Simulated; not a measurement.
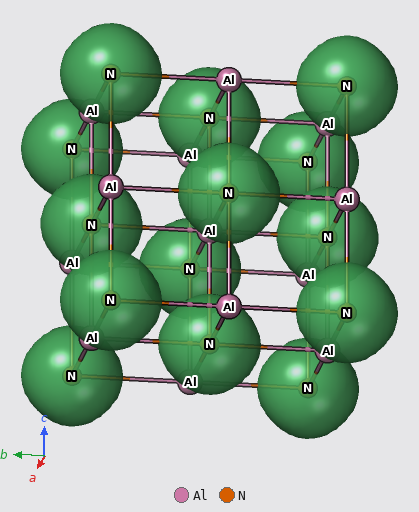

*AlN. Isosurface of the valence electron density at 0.8 e/Å³ (green), seen at an oblique angle. Sticks mark near contacts.*

Space group Fm-3m; a cell that goes back to a database of computed crystals (as listed there, or changed since), not necessarily the ambient phase; computed pressure about 5 GPa in this cell.

Computed with an electronic-structure code, Kohn-Sham DFT of a periodic cell, r2SCAN, built-in PAW.

The density is the valence pseudo-density of a PAW calculation; it isn't the true density close to the nuclei.

Q: What does this surface tell about the bonding?

A: At this value the density breaks into separate islands; it holds about 50 % of the electrons treated as valence. It bridges none of the near contacts. It is pinched off along the shortest Al–N (2.01 Å) contacts. On the grid the lowest density along these lines, outside the cores, is 0.45 e/Å³ (Al–N, 2.01 Å).

Q: Does the calculation give a band gap?

A: It is gapped, with a Kohn–Sham gap of 5.8 eV at the computed k-points, an upper bound to the gap of this method.

Time and hardware: the r2SCAN single point behind this (2 atoms in its input) took 1 s (wall time) on 2 threads of AMD EPYC 7R43 (Zen 3), with a peak memory of 0.39 GiB. The host was shared, so the time is rough. The program was a development build.
